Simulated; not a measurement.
Band-structure calculation, with input and output: MgCdTe₂

MgCdTe₂ (4 atoms in the cell), computed with DFT, r2SCAN, plane waves, PAW, no spin polarisation.

The structure derives from a Materials Project entry. The geometry comes from this level: r2SCAN (a point of a series of strains). It belongs to a series of runs on one base structure; here: uniaxial_x strain -4.1%. Figures and captions count atoms from 1; the log counts them from 0 in places.

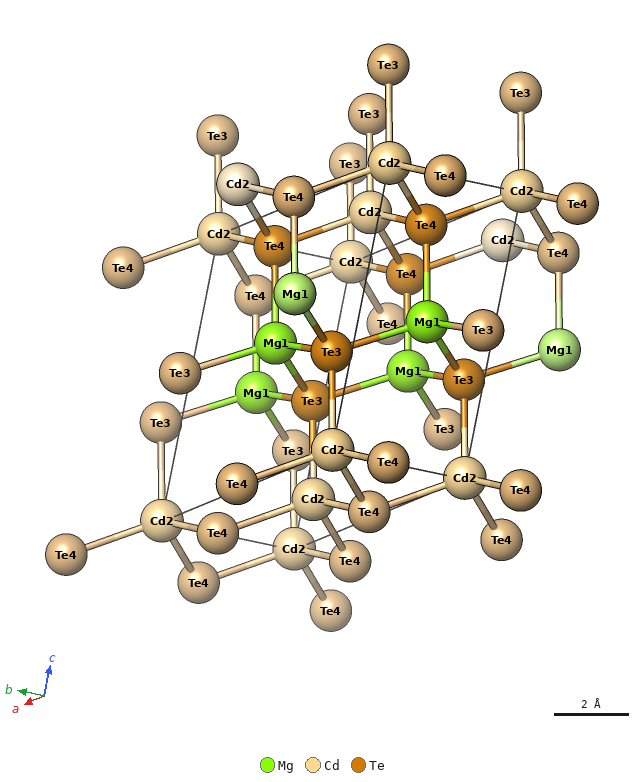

Fig. 1: The structure as given in the input (ball-and-stick view of the cell 2 times as large as that of the calculation, set on its symmetry axes, seen at an oblique angle; neighbours outside the cell are drawn fainter; atoms are numbered from 1 in the order of the input).

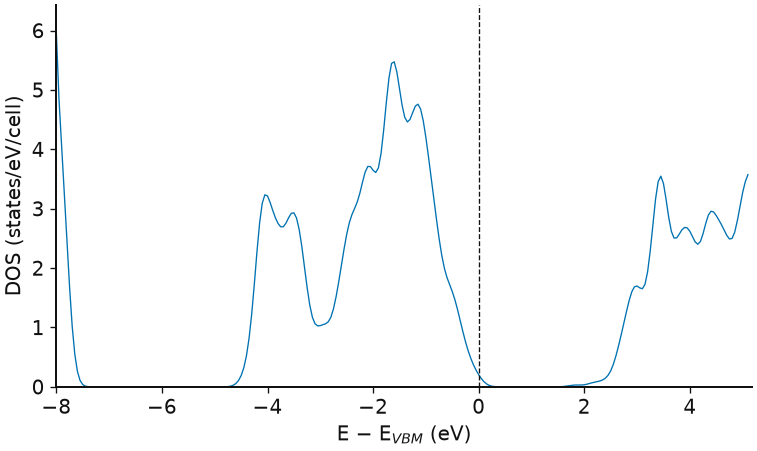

Fig. 2: Density of states (the curve is built from the levels of the k mesh with Gaussians 0.3 eV wide, which also blur the band edges), with energies from the valence-band top. There is a gap of 1.83 eV on the k-point mesh. Small ripples come from the finite k-point mesh.

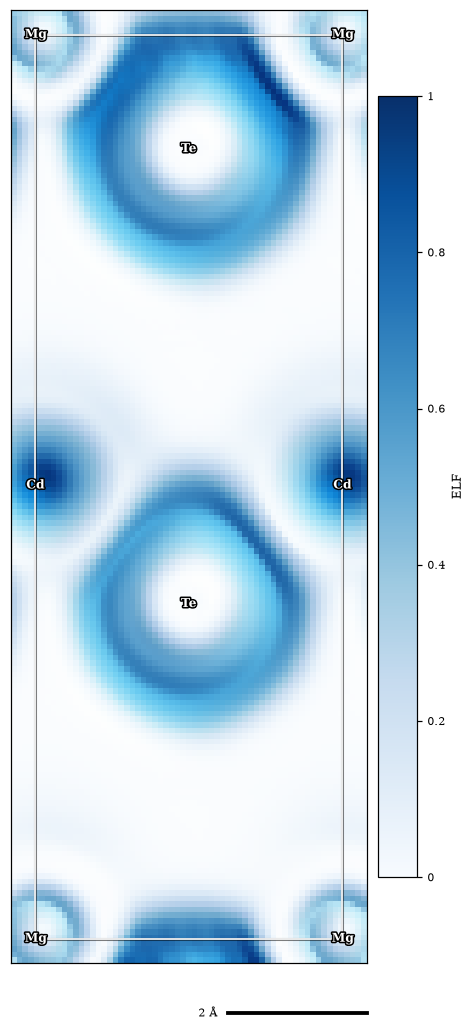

Fig. 3: Electron localisation function on the (101) plane of the conventional cell. Mg–Te (2.76 Å): the ELF is about 0.85 at the midpoint. Cd–Te (2.80 Å): the ELF is about 0.50 at the midpoint. The strong features right at Cd lie inside the PAW spheres (semicore, d or f shells) and say nothing about bonding. The plotted fields are those of the smooth pseudo-waves, so they aren't physical inside the PAW spheres.

The input and output of the run follow.

Input file:
```yaml
crystal:
  lattice:
    - [2.2115246052, 1.3308571254, 7.5003676267]
    - [-2.2115246052, 1.3308571254, 7.5003676267]
    - [0.0, -2.6617142508, 7.5003676267]
  atoms:
    - { symbol: Mg, position: [0.5028042732, 0.5028042732, 0.4951596623] }
    - { symbol: Cd, position: [1.0018004462, 1.0018004462, 0.9923641787] }
    - { symbol: Te, position: [0.8710475188, 0.8710475188, 0.8796079138] }
    - { symbol: Te, position: [0.3743487619, 0.3743487619, 0.3828692454] }
kpoints:
  mp_grid: { grid: [6, 6, 6] }
  band_path:
    path:
      - [0.0, 0.0, 0.0]
      - [-0.5, -0.5, -0.5]
      - [-0.5, -0.18765638, -0.81234362]
      - [-0.18765638, 0.18765638, -0.5]
      - [0.0, 0.0, -0.5]
      - [0.0, 0.34382819, -0.34382819]
      - [-0.34382819, 0.0, -0.65617181]
      - [-0.5, 0.0, -0.5]
    npoints: 1
hamiltonian:
  xc: r2scan
scf:
  occupations: { method: fixed }
  n_extra_bands: 5
output:
  forces: true
  stress: true
  eigenvalues: true
  write_density: true
  write_potential: true
  elf: true
  volumetric_format: npy
```

Launched with:
```bash
dft run input.yaml --threads 4 --pin off --max-ram 4608MiB --backend cpu --events-out ev --progress --plain --runs-dir out
```

The program's output:
```
basis.fft_grid_basis auto: the FFT boxes are laid along the combinations [[1, -1, 0], [0, 1, 0], [0, -1, 1]] of the cell's own vectors, 4.423, 7.932 and 4.564 Å long. The dense box has 36×60×36 points. Along the cell's own vectors, as sized, it would have 60×60×60, 2.78 times as many. Of the 2 symmetry operations that the crystal satisfies within crystal.symmetry.tolerance (time reversal apart; of a slab, those that keep its plane) the dense box along the cell's own vectors carries 2, and the one as laid loses 1 of those. basis.fft_grid_basis: typed keeps the cell's own vectors: state it where this run's energies or levels are differenced outside the engine with another run's, or held beside a run that keeps those vectors. Those combinations have planes normal to reciprocal vector 3, as the cell's own vectors have. Each planar average written beside output.write_density, output.write_potential has a row for each plane of the box: 36. The volumetric files lie along those combinations, not along the cell's own vectors: a cube or XSF file states them, and fields.json those of NumPy files.
scf.n_extra_bands = 5 over 31 filled bands (N_el = 62.0): the run solves 36 bands
Engine: dft, aarch64-unknown-linux-gnu
Pseudopotentials: kind: paw
Pseudopotential: Mg, paw, valence charge 10, recommended cutoff 500 eV (meta_gga), Mg.paw
Pseudopotential: Cd, paw, valence charge 20, recommended cutoff 500 eV (meta_gga), Cd.paw
Pseudopotential: Te, paw, valence charge 16, recommended cutoff 500 eV (meta_gga), Te.paw
Functional definition: r2SCAN
  parameter k0 = 0.174
  parameter k1 = 0.065
  parameter a1 = 4.9479
  exchange = r2scan_x(k0 = k0, k1 = k1, a1 = a1)
  correlation = r2scan_c
Crystal: 4 atoms, lattice volume = 132.452 Å³
Basis set: ecut = 500 eV, 3371 PW (Γ), FFT grids on a1−a2, a2, −a2+a3, exchange–correlation on 144×240×144 points (64 copies of the dense FFT grid, shifted against one another)
Bands: 36, of which v1, the nominal top of the filled ones, is band 31 counted from 1 (30 counted from 0)
Symmetry: 2 space group operations
Space group: Cm (ITA 8), of the structure as read, at distance tolerance 5.1e-5 Å
k-points: 68 of 216 (time reversal used)
Non-local potential: Mg, projectors of the file, l = 0: 3, l = 1: 2, l = 2: 1
Non-local potential: Cd, projectors of the file, l = 0: 3, l = 1: 2, l = 2: 2, l = 3: 1
Non-local potential: Te, projectors of the file, l = 0: 2, l = 1: 2, l = 2: 2, l = 3: 2
PAW form: soft (Blöchl's): semilocal exchange-correlation on the pseudo side does not see the compensation charge
PAW frozen core: Mg, regenerated for the run's functional (the file was generated under x = pbe(κ = 0.804, μ = 0.2195149727645171), c = pbe(β = 0.06672455060314922))
PAW frozen core: Cd, regenerated for the run's functional (the file was generated under x = pbe(κ = 0.804, μ = 0.2195149727645171), c = pbe(β = 0.06672455060314922))
PAW frozen core: Te, regenerated for the run's functional (the file was generated under x = pbe(κ = 0.804, μ = 0.2195149727645171), c = pbe(β = 0.06672455060314922))
PAW one-centre angular grid: Mg, 302 points (default); XC on 224 Gauss nodes
PAW one-centre angular grid: Cd, 590 points (default); XC on 160 Gauss nodes
PAW one-centre angular grid: Te, 590 points (default); XC on 160 Gauss nodes
Initial density: superposition of atomic densities (neutral atoms: chi_scale 0, normalization atom), corrected by the library's trained network
Initial wavefunctions: pseudopotential atomic-orbital guess
Functional: x = r2scan, c = r2scan; τ floored in thin density (d = 2e-4 eV/Å³)
SCF iter   1: F=—  HF=-24187.404314 eV  |F-HF|=—  |Δ(HF+E_count)|=         —  Δρ=4.53e-3  dr2=1.54e-2  dr2_τ=1.29e-2  ethr=1.77e-3  ⟨swp⟩=5.0  Hψ=8198  notcnv=0  defer=194
preconditioner: auto → Resta (q_TF=auto, 2.404 Å⁻¹)  ε∞=3.5  [insulator: Δε(μ)=1.772 eV  Ē_g=10.486 eV  n_scr=28 (ndim 8)  ℏωp=16.5 eV  f_vac=0.151  ε∞_Penn≈3.5]
SCF iter   2: F=—  HF=-24187.434543 eV  |F-HF|=—  |Δ(HF+E_count)|=   3.02e-2  Δρ=2.29e-3  dr2=4.90e-3  dr2_τ=4.04e-4  ethr=2.49e-5  ⟨swp⟩=3.0  Hψ=5305  notcnv=0  defer=204
SCF iter   3: F=—  HF=-24187.435922 eV  |F-HF|=—  |Δ(HF+E_count)|=   1.38e-3  Δρ=6.59e-4  dr2=6.58e-4  dr2_τ=2.27e-5  ethr=7.91e-6  ⟨swp⟩=3.0  Hψ=5355  notcnv=0  defer=204
SCF iter   4: F=—  HF=-24187.436088 eV  |F-HF|=—  |Δ(HF+E_count)|=   1.66e-4  Δρ=1.38e-4  dr2=3.67e-5  dr2_τ=1.44e-6  ethr=1.06e-6  ⟨swp⟩=2.0  Hψ=3994  notcnv=0  defer=204
SCF iter   5: F=—  HF=-24187.436053 eV  |F-HF|=—  |Δ(HF+E_count)|=   3.45e-5  Δρ=6.14e-5  dr2=4.57e-6  dr2_τ=2.29e-7  ethr=5.92e-8  ⟨swp⟩=2.0  Hψ=4354  notcnv=0  defer=87
SCF iter   6: F=—  HF=-24187.436054 eV  |F-HF|=—  |Δ(HF+E_count)|=   1.02e-6  Δρ=1.41e-5  dr2=3.29e-7  dr2_τ=8.64e-9  ethr=7.38e-9  ⟨swp⟩=2.0  Hψ=4352  notcnv=0  defer=89
SCF iter   7: F=-24187.436054 eV  HF=-24187.436054 eV  |F-HF|=8.40e-9  |Δ(HF+E_count)|=   1.45e-7  Δρ=4.26e-6  dr2=3.30e-8  dr2_τ=1.14e-9  ethr=1.61e-10  ⟨swp⟩=16.2  Hψ=20823  notcnv=0
SCF 1 converged in 7 iterations: F = -24187.436054 eV  dr2 = 3.30e-8
  greatest PAW one-centre occupation: 1.001 electrons in one spin orbital (limit 2), on the Cd atom at site 1 (counted from 0), in its partial waves of l = 1
NSCF: frozen V_eff on 8 k-points
SCF converged after 7 iterations
Free energy (F): -24187.436054 eV
Harris-Foulkes:  -24187.436054 eV  (|F-HF|=8.40e-9)
Internal energy: -24187.436054 eV  (E = F + TS)
E sigma→0 (E₀):  -24187.436054 eV
Fermi energy:    6.161612 eV
--- Per-component energies (eV) ---
  E_band       = -1519.100075
  E_kinetic    = 942.576865
  E_local      = -8921.172223  (includes V_loc(G=0)·N_el)
  E_nonlocal   = -489.528452
  E_hartree    = 4407.416082
  E_xc         = -426.519984
  E_vxc        = -509.440517  (∫ρ·V_xc dr)
  E_paw        = -13776.612304  (= ΣΔE_a)
  E_vpaw       = -1389.903485  (= ΣTr[D̂ρ^β])
  E_aug_tail   = -0.000070  (compensation charges beyond the density's cutoff)
  E_vtau       = 33.538372  (kinetic-family band-sum trace: ∫τ·v_τ [+ j·A + Jᵃ·Aᵃ] dr)
  E_ewald      = -5923.574700
  E_core_change = -0.021268  (= ΣΔE_core)
  E_smearing   = -0.000000  (= −TS)
  E_closure    = -0.000000  (closes the sum)
  Σ components = -24187.436054   (vs F -24187.436054, Δ=0.00e0)
--- Forces (eV/Å), atoms counted from 1 ---
  atom   1  Mg     0.00000000    -0.00035704     0.00016659
  atom   2  Cd     0.00000000     0.00049881    -0.00010044
  atom   3  Te     0.00000000    -0.00019749     0.00020970
  atom   4  Te     0.00000000     0.00003875    -0.00021389
  max |Σ_I F_I| component: 6.20e-5 eV/Å
--- Stress (GPa, compression-positive) ---
        2.653686       0.000000       0.000000
        0.000000       1.335018      -0.210016
        0.000000      -0.210016       1.186491
  P = ⅓ Tr σ = 1.7251 GPa (17.251 kbar)
--- Band table (eV; the first three rows and the last of 68) ---
  k-point 0: bands = ["-98.7225", "-72.3021", "-58.8764", "-58.8761", "-58.8724", "-37.4041", "-37.4029", "-37.3991", "-30.4467", "-30.4456", "-30.4265", "-30.4204", "-30.4154", "-30.3640", "-30.3507", "-30.3421", "-30.3196", "-30.3174", "-5.2092", "-4.6814", "-2.3393", "-2.3275", "-2.1031", "-2.0974", "-2.0507", "1.8941", "5.0855", "5.3376", "5.8078", "5.9302", "6.1616", "7.9897", "9.3170", "11.2590", "11.4743", "11.6407"]
  k-point 1: bands = ["-98.7225", "-72.3021", "-58.8764", "-58.8761", "-58.8724", "-37.4041", "-37.4029", "-37.3991", "-30.4467", "-30.4454", "-30.4265", "-30.4203", "-30.4153", "-30.3639", "-30.3508", "-30.3421", "-30.3194", "-30.3174", "-5.1005", "-4.6315", "-2.3064", "-2.2891", "-2.1201", "-2.0957", "-2.0040", "2.0705", "4.2447", "4.6542", "5.1873", "5.5912", "5.8581", "9.0939", "10.1961", "10.9767", "11.3412", "11.8569"]
  k-point 2: bands = ["-98.7225", "-72.3021", "-58.8764", "-58.8761", "-58.8724", "-37.4041", "-37.4029", "-37.3992", "-30.4467", "-30.4452", "-30.4266", "-30.4203", "-30.4153", "-30.3636", "-30.3511", "-30.3421", "-30.3191", "-30.3175", "-4.8619", "-4.5365", "-2.2685", "-2.1953", "-2.1142", "-2.0867", "-1.8847", "2.2629", "3.1730", "3.4066", "4.9106", "4.9374", "5.3368", "9.8777", "10.1858", "10.6614", "11.9488", "12.1729"]
  k-point 67: bands = ["-98.7225", "-72.3021", "-58.8764", "-58.8761", "-58.8724", "-37.4041", "-37.4029", "-37.3991", "-30.4467", "-30.4456", "-30.4265", "-30.4204", "-30.4154", "-30.3640", "-30.3507", "-30.3421", "-30.3196", "-30.3174", "-5.0245", "-4.8817", "-2.3395", "-2.3276", "-2.1594", "-2.1015", "-2.0971", "3.1020", "3.8203", "5.1814", "5.4266", "5.7748", "6.0194", "8.8974", "9.7130", "11.7442", "11.8049", "11.9097"]
```

File bands.tsv:
```
# k_distance	band_0	band_1	band_2	band_3	band_4	band_5	band_6	band_7	band_8	band_9	band_10	band_11	band_12	band_13	band_14	band_15	band_16	band_17	band_18	band_19	band_20	band_21	band_22	band_23	band_24	band_25	band_26	band_27	band_28	band_29	band_30	band_31	band_32	band_33	band_34	band_35
# fermi_ev = 6.161612
# lock_threshold_ev = 1e-6
# [0, 0, 0] at k_distance = 0.000000
# [-0.5, -0.5, -0.5] at k_distance = 0.418858
# [-0.5, -0.18765638, -0.81234362] at k_distance = 1.279381
# [-0.18765638, 0.18765638, -0.5] at k_distance = 1.576755
# [0, 0, -0.5] at k_distance = 2.109907
# [0, 0.34382819, -0.34382819] at k_distance = 2.618501
# [-0.34382819, 0, -0.65617181] at k_distance = 2.902102
# [-0.5, 0, -0.5] at k_distance = 3.332363
# levels_relative_to = fermi_ev
# free_energy_ev = -24187.436054
# largest_residual_norms_ev = 7.730e-4 4.000e-4 5.268e-4 4.917e-4 4.954e-4 4.913e-4 3.983e-4 4.380e-4 5.186e-4 2.699e-4 5.925e-4 5.337e-4 5.799e-4 5.460e-4 5.020e-4 1.979e-4 5.304e-4 7.287e-4 2.171e-3 1.897e-3 1.201e-3 1.375e-3 1.163e-3 1.228e-3 1.902e-3 1.626e-3 2.205e-3 1.074e-3 1.304e-3 1.138e-3 1.098e-3 1.163e-3 1.639e-3 1.208e-3 1.385e-3 2.187e-3
0.000000	-104.884114	-78.463688	-65.038004	-65.037686	-65.033976	-43.565717	-43.564541	-43.560720	-36.608277	-36.607176	-36.588101	-36.581979	-36.576974	-36.525602	-36.512337	-36.503736	-36.481170	-36.478976	-11.370820	-10.843037	-8.500898	-8.489069	-8.264714	-8.259001	-8.212273	-4.267489	-1.076147	-0.824010	-0.353785	-0.231436	0.000000	1.828129	3.155395	5.097385	5.312697	5.479097
0.418858	-104.884105	-78.463684	-65.038003	-65.037684	-65.033975	-43.565717	-43.564540	-43.560720	-36.608277	-36.607177	-36.588100	-36.581973	-36.576970	-36.525597	-36.512338	-36.503734	-36.481171	-36.478974	-11.186081	-11.043312	-8.501098	-8.489226	-8.321013	-8.263146	-8.258744	-3.059589	-2.341313	-0.980220	-0.735034	-0.386833	-0.142216	2.735768	3.551365	5.582558	5.643300	5.748058
1.279381	-104.884102	-78.463675	-65.038081	-65.037692	-65.034014	-43.565833	-43.564505	-43.560795	-36.607901	-36.606946	-36.588113	-36.581501	-36.577079	-36.525079	-36.512599	-36.503992	-36.481003	-36.478502	-10.843535	-10.567191	-8.426032	-8.287047	-8.267503	-8.244503	-7.811484	-4.160433	-3.500524	-2.557069	-2.390444	-1.547958	-1.451460	3.253641	3.899480	5.374425	5.809864	6.579871
1.576755	-104.884105	-78.463676	-65.038095	-65.037691	-65.034008	-43.565862	-43.564506	-43.560781	-36.607812	-36.607043	-36.588090	-36.581410	-36.577126	-36.525081	-36.512543	-36.504057	-36.481110	-36.478334	-10.839514	-10.559243	-8.426035	-8.290462	-8.267850	-8.238914	-7.804056	-4.142442	-3.485381	-2.591347	-2.428342	-1.527933	-1.463412	3.303112	3.934945	5.223377	5.615636	6.506575
2.109907	-104.884113	-78.463682	-65.038023	-65.037700	-65.034035	-43.565714	-43.564509	-43.560841	-36.608263	-36.606627	-36.588199	-36.581886	-36.576897	-36.525130	-36.512789	-36.503728	-36.480613	-36.479185	-10.890289	-10.654815	-8.414214	-8.345058	-8.239848	-8.235344	-7.944875	-4.161324	-3.573633	-2.280043	-2.065887	-1.319737	-1.067469	3.725886	3.856921	4.733339	5.217377	6.391334
2.618501	-104.884107	-78.463677	-65.038089	-65.037692	-65.034012	-43.565848	-43.564506	-43.560788	-36.607854	-36.606995	-36.588102	-36.581453	-36.577104	-36.525078	-36.512573	-36.504027	-36.481057	-36.478414	-10.840121	-10.560754	-8.425884	-8.287217	-8.267590	-8.242066	-7.803396	-4.136974	-3.455448	-2.705275	-2.360368	-1.608058	-1.435172	3.296037	4.309978	4.846416	5.677640	6.677694
2.902102	-104.884107	-78.463677	-65.038089	-65.037692	-65.034012	-43.565848	-43.564506	-43.560788	-36.607854	-36.606995	-36.588102	-36.581453	-36.577104	-36.525078	-36.512573	-36.504027	-36.481057	-36.478414	-10.840121	-10.560754	-8.425884	-8.287217	-8.267590	-8.242066	-7.803396	-4.136974	-3.455448	-2.705275	-2.360368	-1.608058	-1.435172	3.296037	4.309978	4.846416	5.677640	6.677694
3.332363	-104.884106	-78.463677	-65.038106	-65.037686	-65.033996	-43.565889	-43.564509	-43.560754	-36.607942	-36.606993	-36.588059	-36.581338	-36.577175	-36.525142	-36.512439	-36.504113	-36.481306	-36.478123	-10.886576	-10.579562	-8.419750	-8.337716	-8.243180	-8.229483	-7.885460	-4.356844	-3.798601	-1.917762	-1.870973	-0.947258	-0.917479	2.392963	2.757670	3.477578	5.414246	5.549314
```

File rho_z.tsv:
```
# z_ang	rho[e/angstrom^3]
# format = dft-planar-average/11
# lattice	2.211524605	1.330857125	7.500367627
# lattice	-2.211524605	1.330857125	7.500367627
# lattice	0.000000000	-2.661714251	7.500367627
# sites	4
# site	12	0.000000000	0.020347770	11.256313288
# site	48	0.000000000	0.025116648	22.470839430
# site	52	0.000000000	-0.022785325	19.663735944
# site	52	0.000000000	-0.022679092	8.487166763
0.000000	8.383648e-1
0.221074	7.396724e-1
0.442148	6.174965e-1
0.663222	4.914963e-1
0.884295	3.782474e-1
1.105369	2.892827e-1
1.326443	2.303326e-1
1.547517	2.027645e-1
1.768591	2.066924e-1
1.989665	2.407332e-1
2.210738	2.991039e-1
2.431812	3.706604e-1
2.652886	4.429022e-1
2.873960	5.092931e-1
3.095034	5.710750e-1
3.316108	6.287532e-1
3.537181	6.713598e-1
3.758255	6.768770e-1
3.979329	6.273820e-1
4.200403	5.261373e-1
4.421477	4.002800e-1
4.642551	2.855959e-1
4.863624	2.062781e-1
5.084698	1.661755e-1
5.305772	1.557626e-1
5.526846	1.663881e-1
5.747920	1.980863e-1
5.968994	2.549736e-1
6.190067	3.376990e-1
6.411141	4.415975e-1
6.632215	5.581801e-1
6.853289	6.762682e-1
7.074363	7.825976e-1
7.295437	8.629155e-1
7.516510	9.038828e-1
7.737584	8.961387e-1
```

File v_z.tsv:
```
# z_ang	v_es[eV]	v_tot[eV]
# format = dft-planar-average/11
# xc	r2scan
# density_cutoff_ev	2000
# datasets	Mg=:simpson_from_first_knot:soft:shift=0	Cd=:simpson_from_first_knot:soft:shift=0	Te=:simpson_from_first_knot:soft:shift=0
# lattice	2.211524605	1.330857125	7.500367627
# lattice	-2.211524605	1.330857125	7.500367627
# lattice	0.000000000	-2.661714251	7.500367627
# sites	4
# site	12	0.000000000	0.020347770	11.256313288
# site	48	0.000000000	0.025116648	22.470839430
# site	52	0.000000000	-0.022785325	19.663735944
# site	52	0.000000000	-0.022679092	8.487166763
0.000000	5.092893e0	-4.673028e0
0.221074	4.960372e0	-4.710199e0
0.442148	5.062904e0	-4.476183e0
0.663222	5.360399e0	-3.999259e0
0.884295	5.726158e0	-3.423836e0
1.105369	6.008630e0	-2.929590e0
1.326443	6.164346e0	-2.579187e0
1.547517	6.280365e0	-2.293000e0
1.768591	6.459898e0	-1.964479e0
1.989665	6.715106e0	-1.622585e0
2.210738	7.000964e0	-1.278566e0
2.431812	7.250224e0	-9.586752e-1
2.652886	7.364423e0	-8.108650e-1
2.873960	7.233623e0	-9.510778e-1
3.095034	6.812518e0	-1.440438e0
3.316108	6.156948e0	-2.206517e0
3.537181	5.409804e0	-3.030448e0
3.758255	4.751425e0	-3.730306e0
3.979329	4.340763e0	-4.138942e0
4.200403	4.273825e0	-4.172862e0
4.421477	4.561055e0	-3.853782e0
4.642551	5.118833e0	-3.229162e0
4.863624	5.749880e0	-2.509396e0
5.084698	6.233617e0	-1.955795e0
5.305772	6.475954e0	-1.693730e0
5.526846	6.550093e0	-1.666843e0
5.747920	6.591490e0	-1.710047e0
5.968994	6.659835e0	-1.780657e0
6.190067	6.767236e0	-1.857697e0
6.411141	6.895088e0	-1.925446e0
6.632215	6.988531e0	-2.054542e0
6.853289	6.968737e0	-2.288437e0
7.074363	6.772628e0	-2.671535e0
7.295437	6.397327e0	-3.210736e0
7.516510	5.912675e0	-3.809185e0
7.737584	5.437791e0	-4.346623e0
```

Key numbers:

| quantity | value |
| --- | --- |
| outcome | converged |
| space group (tolerance 0.01 Å) | Cm (8) |
| electrons treated | 62 |
| free energy | −24187.4361 eV |
| Fermi energy | 6.162 eV |
| gap on the k-point mesh | 1.83 eV |
| pressure | 1.73 GPa |
| largest force (length of the vector) | 0.001 eV/Å |
| hardware | 4 threads of Arm Neoverse V2, 24 GiB of memory available, shared host |
| wall time | 19 s (CPU time 73 s) |
| peak memory | 0.86 GiB |

Spin-orbit coupling is left out, which matters for Te.
